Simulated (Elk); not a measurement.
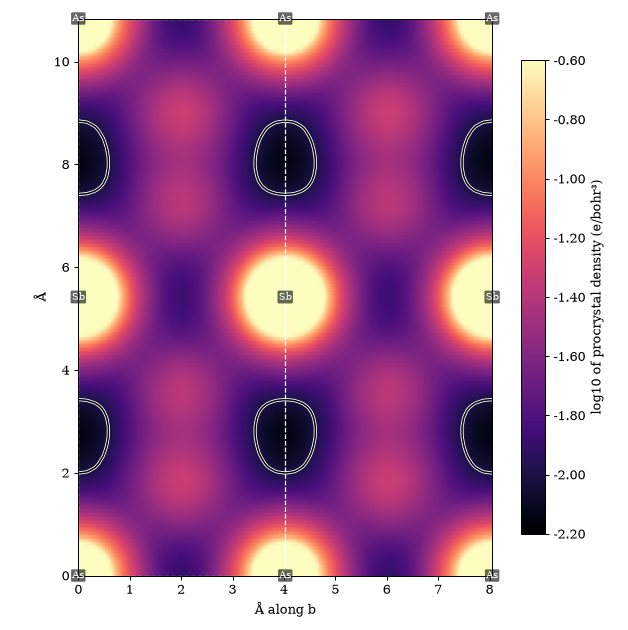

Procrystal electron density of SbAs (R-3m), computed on the section x = 0.000 (parallel to b and c; the dashed line is one cell). It is the sum of the densities of spherically averaged neutral Hartree-Fock atoms, not a self-consistent density. The black line is the 0.01 e/bohr³ contour that bounds the voids. From Rb on the atoms have core potentials, so only their outer electrons count. The usual level for crystal voids is 0.002 e/bohr³; this crystal has almost no region below it, so a higher level is used, which marks the interstitial space of lowest density.

Source of the atomic positions: a calculation's input that goes back to an entry of the Crystallography Open Database (an earlier step may have relaxed or displaced it).

Space group R-3m:H (No. 166). a = 4.025 Å, b = 4.025 Å, c = 10.837 Å, α = 90.00°, β = 90.00°, γ = 120.00°
```tsv
atom	site	symmetry	x	y	z
Sb	3b	-3m	0.3333	0.6667	0.1667
As	3a	-3m	0.0000	0.0000	0.0000
```

> What share of the cell is void by this measure?

The voids take about 4.5 % of the cell (6.9 Å³ of 152.1 Å³) and are bounded by about 32 Å² of surface per cell.

> What shape does the empty space take in three dimensions?

They are isolated pockets that do not connect across cells.

> How low does the density fall, and where?

To about 0.0073 e/bohr³ near 0.00, 0.00, 0.25 (fractional), 2.5 Å from the nearest nucleus.

> At what density do the voids first join through the crystal?

At about 0.013 e/bohr³, as a two-dimensional network in layers parallel to (001).

Cost: the calculation behind this (2 atoms in its input) took 77 s of wall time on one thread (processor not recorded).
